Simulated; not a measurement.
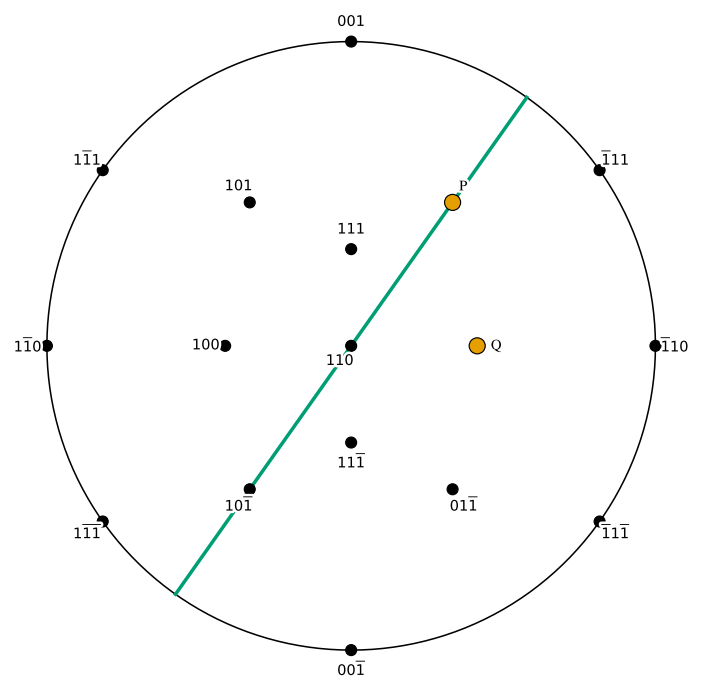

Crystal: CaH3Pd, the input geometry of an electronic-structure calculation (not necessarily at equilibrium). Stereographic projection of plane normals (upper hemisphere) centred on (1 1 0). All values are computed from the atomic coordinates in the standard setting (tolerance 0.002 Å).

a = 3.700 Å, b = 3.700 Å, c = 3.700 Å, α = 90.00°, β = 90.00°, γ = 90.00°.

Index the poles marked P, Q.

Answer. P is (0 1 1), 60.0° from the centre; Q is (0 1 0), 45.0° from the centre.

Which zone does the coloured great circle trace?

Answer. The zone [1 −1 1]: its poles satisfy h − k + l = 0.

What is the angle between the normals of (1 0 −1) and (1 1 1), and what are their d_hkl = 1/|g|?

Answer. 90.0°; d = 2.617 Å and 2.136 Å.

The r2SCAN single point behind this (5 atoms in its input) took 2.1 min of wall time on one thread (processor not recorded). The program was a development build.
